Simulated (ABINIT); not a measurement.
Geometry relaxation, with input and output: ZrTiN2 (part 1 of 4)

System: ZrTiN2 (R-3m, 4 atoms in the cell).
Method: Kohn-Sham DFT of a periodic cell, LDA, JTH PAW LDA v2.0, no spin polarisation (ABINIT 10.8.3).

The structure derives from a Materials Project entry.

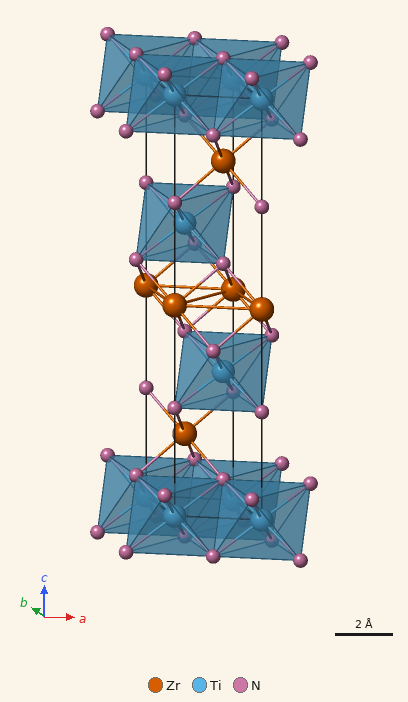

*The starting structure (polyhedral view of the cell 3 times as large as that of the calculation, set on its symmetry axes, seen slightly off an axis; polyhedra are completed across the faces of the cell). An atom can appear more than once, as a periodic image.*

## Results in brief

```tsv
quantity	value
outcome	converged
space group (tolerance 0.01 Å)	R-3m (166)
electrons treated	34
free energy	−3449.4293 eV
Fermi energy	13.323 eV
gap on the k-point mesh	none (metallic)
pressure	−0.12 GPa
final volume	41.42 Å³
largest force (length of the vector) at the end	0.014 eV/Å
final cell	a = 5.312 Å, b = 5.312 Å, c = 5.312 Å, α = 33.84°, β = 33.84°, γ = 33.84°
hardware	4 threads of Arm Neoverse V2, 24 GiB of memory available, shared host
wall time	6 min (CPU time 24 min)
peak memory	0.88 GiB
```

## Input file
```
# Pseudopotentials
pp_dirpath "./"
pseudos "Zr.LDA_PW-JTH.xml, Ti.LDA_PW-JTH.xml, N.LDA_PW-JTH.xml"

# Structure
acell 3*1.0
rprim
     2.9742628588     1.7171914621     9.6719051742
    -2.9742628588     1.7171914621     9.6719051742
     0.0000000000    -3.4343829244     9.6719051742
ntypat 3
znucl 40 22 7
natom 4
typat 1 2 3 3
xcart
     0.0000000000    -0.0000000001    14.5078577613
     0.0000000000     0.0000000000     0.0000000000
     0.0000000000     0.0000000000     7.4374822970
     0.0000000000    -0.0000000001    21.5782332255
chkprim 0
chksymtnons 0
tolsym 1.0e-6

# Plane-wave basis
ecut 26.0
pawecutdg 48.0

# k points
kptopt 1
ngkpt 8 8 8
nshiftk 1
shiftk 0.0 0.0 0.0

# Exchange and correlation
ixc 7

# Bands and occupations
nband 21
occopt 3
tsmear 0.05 eV

# SCF cycle
nstep 100
tolvrs 1.0e-9

# Output
iomode 3
prtwf 0
prtden 0
prteig 0
prtebands 0
enunit 2

# Relaxation
ionmov 2
ntime 60
tolmxf 0.0005
optcell 2
dilatmx 1.08
ecutsm 0.5
```

Launched with:
```bash
mpirun --bind-to none -np 4 abinit run.abi > log 2>&1
```

## Output
```
.Version 10.8.3 of ABINIT
 Symmetries : space group R-3 m (#166); Bravais hR (rhombohedral)
================================================================================
 Values of the parameters that define the memory need of the present run
     intxc =       0    ionmov =       2      iscf =      17    lmnmax =      18
     lnmax =       6     mgfft =      54  mpssoang =       3    mqgrid =    3001
     natom =       4  nloc_mem =       2    nspden =       1   nspinor =       1
    nsppol =       1      nsym =      12    n1xccc =       1    ntypat =       3
    occopt =       3   xclevel =       1
       mpw =        2391          nfft =      157464          nkpt =          65
Pmy_natom=         1
 PAW method is used; the additional fine FFT grid is defined by:
   mgfftf=        72    nfftf =    373248
================================================================================
================================================================================

--------------------------------------------------------------------------------
------------- Echo of variables that govern the present computation ------------
--------------------------------------------------------------------------------
 -outvars: echo values of preprocessed input variables --------
            acell      1.0000000000E+00  1.0000000000E+00  1.0000000000E+00 Bohr
              amu      9.12240000E+01  4.78800000E+01  1.40067400E+01
          chkprim           0
      chksymtnons           0
          dilatmx      1.08000000E+00
             ecut      2.60000000E+01 Hartree
           ecutsm      5.00000000E-01 Hartree
           enunit           2
           ionmov           2
                       outvar_i_n : Printing only first  50 k-points.
              ixc           7
                       outvar_i_n : Printing only first  50 k-points.
         kptrlatt        8    0    0      0    8    0      0    0    8
          kptrlen      4.75882057E+01
            natom           4
            nband          21
            ngfft          54      54      54
          ngfftdg          72      72      72
             nkpt          65
            nstep         100
             nsym          12
            ntime          60
           ntypat           3
                       prtocc : prtvol=0, do not print more k-points.
           occopt           3
          optcell           2
        pawecutdg      4.80000000E+01 Hartree
           prtden           0
        prtebands           0
           prteig           0
            prtwf           0
            rprim      2.9742628588E+00  1.7171914621E+00  9.6719051742E+00
                      -2.9742628588E+00  1.7171914621E+00  9.6719051742E+00
                       0.0000000000E+00 -3.4343829244E+00  9.6719051742E+00
          spgroup         166
           tolmxf      5.00000000E-04
           tolsym      1.00000000E-06
           tolvrs      1.00000000E-09
           tsmear      1.83746611E-03 Hartree
            typat      1  2  3  3
           useylm           1
                       outvars : Printing only first  50 k-points.
           xangst      3.0131270764E-17 -5.2917742048E-11  7.6772277011E+00
                      -6.6345283112E-33 -8.4071507885E-17 -1.6099821589E-15
                      -7.0081763762E-17 -2.7128511500E-11  3.9357461354E+00
                      -1.9051518870E-16 -7.8707132232E-11  1.1418709267E+01
            xcart      5.6939849569E-17 -1.0000003967E-10  1.4507857761E+01
                      -1.2537441483E-32 -1.5887212489E-16 -3.0424253480E-15
                      -1.3243533993E-16 -5.1265456938E-11  7.4374822970E+00
                      -3.6002152946E-16 -1.4873492407E-10  2.1578233226E+01
             xred      5.0000000000E-01  5.0000000000E-01  5.0000000000E-01
                      -1.2027416100E-16 -1.2027416100E-16 -7.4014868308E-17
                       2.5632600000E-01  2.5632600000E-01  2.5632600000E-01
                       7.4367400000E-01  7.4367400000E-01  7.4367400000E-01
            znucl       40.00000   22.00000    7.00000

================================================================================

 chkinp: Checking input parameters for consistency.

================================================================================
== DATASET  1 ==================================================================

--- !DatasetInfo
iteration_state: {dtset: 1, }
dimensions: {natom: 4, nkpt: 65, mband: 21, nsppol: 1, nspinor: 1, nspden: 1, mpw: 2391, }
cutoff_energies: {ecut:  26.0, pawecutdg:  48.0, }
electrons: {nelect:   3.40000000E+01, charge:   0.00000000E+00, occopt:   3.00000000E+00, tsmear:   1.83746611E-03, }
meta: {optdriver: 0, ionmov: 2, optcell: 2, iscf: 17, paral_kgb: 0, }
...

 Exchange-correlation functional for the present dataset will be:
  LDA: Perdew-Wang 92 LSD fit to Ceperley-Alder data - ixc=7
  J.P.Perdew and Y.Wang, PRB 45, 13244 (1992)

 Real(R)+Recip(G) space primitive vectors, cartesian coordinates (Bohr,Bohr^-1):
 R(1)=  2.9742629  1.7171915  9.6719052  G(1)=  0.1681089  0.0970577  0.0344641
 R(2)= -2.9742629  1.7171915  9.6719052  G(2)= -0.1681089  0.0970577  0.0344641
 R(3)=  0.0000000 -3.4343829  9.6719052  G(3)=  0.0000000 -0.1941154  0.0344641
 Unit cell volume ucvol=  2.9638850E+02 bohr^3
 Angles (23,13,12)=  3.36905907E+01  3.36905907E+01  3.36905907E+01 degrees

 Coarse grid specifications (used for wave-functions):

 getcut: wavevector=  0.0000  0.0000  0.0000  ngfft=  54  54  54
         ecut(hartree)=     30.326   => boxcut(ratio)=   2.12377

 Fine grid specifications (used for densities):

 getcut: wavevector=  0.0000  0.0000  0.0000  ngfft=  72  72  72
         ecut(hartree)=     55.987   => boxcut(ratio)=   2.08270

--- Pseudopotential description ------------------------------------------------
- pspini: atom type   1  psp file is ./Zr.LDA_PW-JTH.xml
 Pseudopotential format is: paw10
 basis_size (lnmax)=  6 (lmn_size= 18), orbitals=   0   0   1   1   2   2
 Spheres core radius: rc_sph= 2.22030268
 Shapefunction is BESSEL type: shapef(r,l)=aa(1,l)*jl(q(1,l)*r)+aa(2,l)*jl(q(2,l)*r)
 Radius for shape functions =  2.22030268
 Compensation charge density is not taken into account in XC energy/potential

- pspini: atom type   2  psp file is ./Ti.LDA_PW-JTH.xml
 Pseudopotential format is: paw10
 basis_size (lnmax)=  6 (lmn_size= 18), orbitals=   0   0   1   1   2   2
 Spheres core radius: rc_sph= 2.30802695
 Shapefunction is BESSEL type: shapef(r,l)=aa(1,l)*jl(q(1,l)*r)+aa(2,l)*jl(q(2,l)*r)
 Radius for shape functions =  2.01037111
 Compensation charge density is not taken into account in XC energy/potential

- pspini: atom type   3  psp file is ./N.LDA_PW-JTH.xml
 Pseudopotential format is: paw10
 basis_size (lnmax)=  4 (lmn_size=  8), orbitals=   0   0   1   1
 Spheres core radius: rc_sph= 1.20497474
 Shapefunction is SIN type: shapef(r)=[sin(pi*r/rshp)/(pi*r/rshp)]**2
 Radius for shape functions =  1.00243812
 Compensation charge density is not taken into account in XC energy/potential

   1.57776539E+03                                ecore*ucvol(ha*bohr**3)
--------------------------------------------------------------------------------

================================================================================

=== [ionmov= 2] Broyden-Fletcher-Goldfarb-Shanno method (forces)
================================================================================

--- Iteration: ( 1/60) Internal Cycle: (1/1)
--------------------------------------------------------------------------------

---SELF-CONSISTENT-FIELD CONVERGENCE--------------------------------------------

--- !BeginCycle
iteration_state: {dtset: 1, itime: 1, icycle: 1, }
solver: {iscf: 17, nstep: 100, nline: 4, wfoptalg: 10, }
tolerances: {tolvrs: 1.00E-09, }
...

     iter   Etot(hartree)      deltaE(h)  residm     nres2
 ETOT  1  -122.82907578604    -1.228E+02 5.168E+00 7.083E+01
 ETOT  2  -126.97937554700    -4.150E+00 1.683E-01 3.871E+02
 ETOT  3  -126.83718563279     1.422E-01 1.059E-01 1.565E+02
 ETOT  4  -126.76603200411     7.115E-02 1.042E-01 1.925E+01
 ETOT  5  -126.76362126546     2.411E-03 1.740E-02 1.113E+01
 ETOT  6  -126.75918563880     4.436E-03 1.826E-02 1.172E+00
 ETOT  7  -126.75948135415    -2.957E-04 7.696E-03 3.272E-01
 ETOT  8  -126.75937267639     1.087E-04 4.096E-03 3.475E-02
 ETOT  9  -126.75936432112     8.355E-06 4.591E-03 7.541E-03
 ETOT 10  -126.75936236759     1.954E-06 2.955E-03 3.234E-04
 ETOT 11  -126.75936265594    -2.884E-07 2.009E-03 4.002E-06
 ETOT 12  -126.75936268114    -2.520E-08 4.114E-03 5.828E-06
 ETOT 13  -126.75936267966     1.483E-09 2.994E-03 1.483E-07
 ETOT 14  -126.75936268004    -3.796E-10 4.630E-03 6.392E-08
 ETOT 15  -126.75936268005    -1.440E-11 1.862E-03 2.931E-09
 ETOT 16  -126.75936268006    -3.922E-12 2.301E-03 9.824E-10

 At SCF step   16       nres2   =  9.82E-10 < tolvrs=  1.00E-09 =>converged.

 Cartesian components of stress tensor (hartree/bohr^3)
  sigma(1 1)=  5.18406894E-04  sigma(3 2)=  1.27377227E-13
  sigma(2 2)=  5.18406894E-04  sigma(3 1)=  0.00000000E+00
  sigma(3 3)=  5.49277189E-04  sigma(2 1)=  0.00000000E+00

--- !ResultsGS
iteration_state: {dtset: 1, itime: 1, icycle: 1, }
comment   : Summary of ground state results
lattice_vectors:
- [  2.9742629,   1.7171915,   9.6719052, ]
- [ -2.9742629,   1.7171915,   9.6719052, ]
- [  0.0000000,  -3.4343829,   9.6719052, ]
lattice_lengths: [  10.26356,   10.26356,   10.26356, ]
lattice_angles: [ 33.691,  33.691,  33.691, ] # degrees, (23, 13, 12)
lattice_volume:   2.9638850E+02
convergence: {deltae: -3.922E-12, res2:  9.824E-10, residm:  2.301E-03, diffor: null, }
etotal    :  -1.26759363E+02
entropy   :   0.00000000E+00
fermie    :   4.57502469E-01
cartesian_stress_tensor: # hartree/bohr^3
- [  5.18406894E-04,   0.00000000E+00,   0.00000000E+00, ]
- [  0.00000000E+00,   5.18406894E-04,   1.27377227E-13, ]
- [  0.00000000E+00,   1.27377227E-13,   5.49277189E-04, ]
pressure_GPa:  -1.5555E+01
xred      :
- [  5.0000E-01,   5.0000E-01,   5.0000E-01, Zr]
- [ -1.2027E-16,  -1.2027E-16,  -7.4015E-17, Ti]
- [  2.5633E-01,   2.5633E-01,   2.5633E-01,  N]
- [  7.4367E-01,   7.4367E-01,   7.4367E-01,  N]
cartesian_forces: # hartree/bohr
- [ -0.00000000E+00,   3.36736567E-19,  -2.16840434E-19, ]
- [ -0.00000000E+00,   3.36736567E-19,  -2.16840434E-19, ]
- [  2.43719396E-18,  -2.05715905E-18,  -4.98835739E-03, ]
- [ -2.43719396E-18,   1.38368592E-18,   4.98835739E-03, ]
force_length_stats: {min:   4.00513782E-19, max:   4.98835739E-03, mean:   2.49417869E-03, }
...

 Integrated electronic density in atomic spheres:
 ------------------------------------------------
 Atom  Sphere_radius  Integrated_density
    1        2.22030          9.10601873
    2        2.30803         10.28509981
    3        1.20497          2.54127573
    4        1.20497          2.54127573

---OUTPUT-----------------------------------------------------------------------

 Cartesian coordinates (xcart) [bohr]
  5.69398495686713E-17 -1.00000039672092E-10  1.45078577613000E+01
 -1.25374414826703E-32 -1.58872124894627E-16 -3.04242534797661E-15
 -1.32435339930425E-16 -5.12654569381573E-11  7.43748229705000E+00
 -3.60021529463828E-16 -1.48734924074879E-10  2.15782332255500E+01
 Reduced coordinates (xred)
  5.00000000000000E-01  5.00000000000000E-01  5.00000000000000E-01
 -1.20274161001059E-16 -1.20274161001059E-16 -7.40148683083438E-17
  2.56326000000139E-01  2.56326000000139E-01  2.56326000000139E-01
  7.43673999999861E-01  7.43673999999861E-01  7.43673999999861E-01
 Cartesian forces (fcart) [Ha/bohr]; max,rms= 4.98836E-03 2.03649E-03 (free atoms)
 -0.00000000000000E+00  3.36736567470083E-19 -2.16840434497101E-19
 -0.00000000000000E+00  3.36736567470083E-19 -2.16840434497101E-19
  2.43719396414551E-18 -2.05715905080630E-18 -4.98835738863844E-03
 -2.43719396414551E-18  1.38368591586613E-18  4.98835738863844E-03
 Gradient of E wrt nuclear positions in reduced coordinates (gred)
  1.51901896175180E-18  1.51901896175180E-18  3.25374243772861E-18
  1.51901896175180E-18  1.51901896175180E-18  3.25374243772861E-18
  4.82469196379309E-02  4.82469196379309E-02  4.82469196379309E-02
 -4.82469196379309E-02 -4.82469196379309E-02 -4.82469196379309E-02
 Scale of Primitive Cell (acell) [bohr]
  1.00000000000000E+00  1.00000000000000E+00  1.00000000000000E+00
 Real space primitive translations (rprimd) [bohr]
  2.97426285880000E+00  1.71719146210000E+00  9.67190517420000E+00
 -2.97426285880000E+00  1.71719146210000E+00  9.67190517420000E+00
  0.00000000000000E+00 -3.43438292440000E+00  9.67190517420000E+00
 Unitary Cell Volume (ucvol) [Bohr^3]=  2.96388499921025E+02
 Angles (23,13,12)= [degrees]
  3.36905906825761E+01  3.36905906825761E+01  3.36905906826644E+01
 Lengths [Bohr]
  1.02635635024811E+01  1.02635635024811E+01  1.02635635025135E+01
 Stress tensor in cartesian coordinates (strten) [Ha/bohr^3]
  5.18406893502941E-04  0.00000000000000E+00  0.00000000000000E+00
  0.00000000000000E+00  5.18406893550680E-04  1.27377227190649E-13
  0.00000000000000E+00  1.27377227190649E-13  5.49277189057007E-04
 Total energy (etotal) [Ha]= -1.26759362680057E+02

--- Iteration: ( 2/60) Internal Cycle: (1/1)
--------------------------------------------------------------------------------

---SELF-CONSISTENT-FIELD CONVERGENCE--------------------------------------------

--- !BeginCycle
iteration_state: {dtset: 1, itime: 2, icycle: 1, }
solver: {iscf: 17, nstep: 100, nline: 4, wfoptalg: 10, }
tolerances: {tolvrs: 1.00E-09, }
...

     iter   Etot(hartree)      deltaE(h)  residm     nres2
 ETOT  1  -126.79153687281    -1.268E+02 6.062E+06 8.868E+01
 ETOT  2  -126.85528653397    -6.375E-02 7.185E+04 1.374E+02
 ETOT  3  -126.75926136734     9.603E-02 9.634E+03 1.337E+00
 ETOT  4  -126.76408660506    -4.825E-03 4.380E+03 5.625E-01
 ETOT  5  -126.76395383405     1.328E-04 1.882E+02 9.407E-03
 ETOT  6  -126.76398027384    -2.644E-05 2.082E+00 2.811E-03
 ETOT  7  -126.76398107708    -8.032E-07 6.634E-01 7.836E-04
 ETOT  8  -126.76398080898     2.681E-07 1.412E-02 1.723E-05
 ETOT  9  -126.76398084055    -3.157E-08 1.035E-02 1.339E-05
 ETOT 10  -126.76398083738     3.173E-09 3.097E-04 4.574E-07
 ETOT 11  -126.76398083811    -7.290E-10 2.914E-04 1.662E-07
 ETOT 12  -126.76398083812    -1.641E-11 1.462E-04 2.281E-09
 ETOT 13  -126.76398083814    -1.323E-11 3.139E-04 1.479E-09
 ETOT 14  -126.76398083814    -1.322E-12 1.377E-04 1.629E-10

 At SCF step   14       nres2   =  1.63E-10 < tolvrs=  1.00E-09 =>converged.

 Cartesian components of stress tensor (hartree/bohr^3)
  sigma(1 1)=  1.04108115E-04  sigma(3 2)=  1.36976318E-13
  sigma(2 2)=  1.04108115E-04  sigma(3 1)=  0.00000000E+00
  sigma(3 3)=  1.29351703E-04  sigma(2 1)=  0.00000000E+00
```
